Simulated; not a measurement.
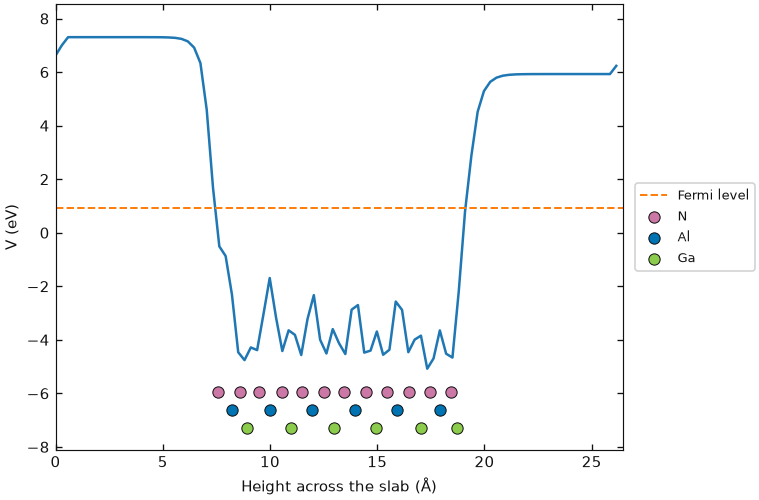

Plane-averaged electrostatic potential energy of an electron across the slab; circles at the bottom mark the heights of the atoms (positions after relaxation).

System: a (111) slab cut from AlGaN₂ (P-4m2), ended by Ga above and N below, 24 atoms in the cell.

Level of theory: DFT PBEsol, scalar-relativistic, plane waves, PAW, no spin polarisation, 7×6×1 k mesh, 420 eV cutoff.

### What is the work function?

The work function is 5.00 eV at the right face and 6.38 eV at the left.

### Do the two faces differ, and what does that say about the slab's dipole?

The vacuum level is 1.38 eV higher at the left than at the right, so the slab carries a dipole along its normal; the ramp in the vacuum, at or near the edge of the plot, is the dipole correction that keeps each side flat.

### How thick are slab and vacuum?

The outermost atoms are 11.2 Å apart, which leaves 15.3 Å of vacuum in a cell 26.4 Å high.

Cost: the PBEsol relaxation behind this (24 atoms in its input) needed 16 min of wall time on 2 threads of Arm Neoverse V2, with a peak memory of 1.5 GiB. The host was shared, and the program was a development build.
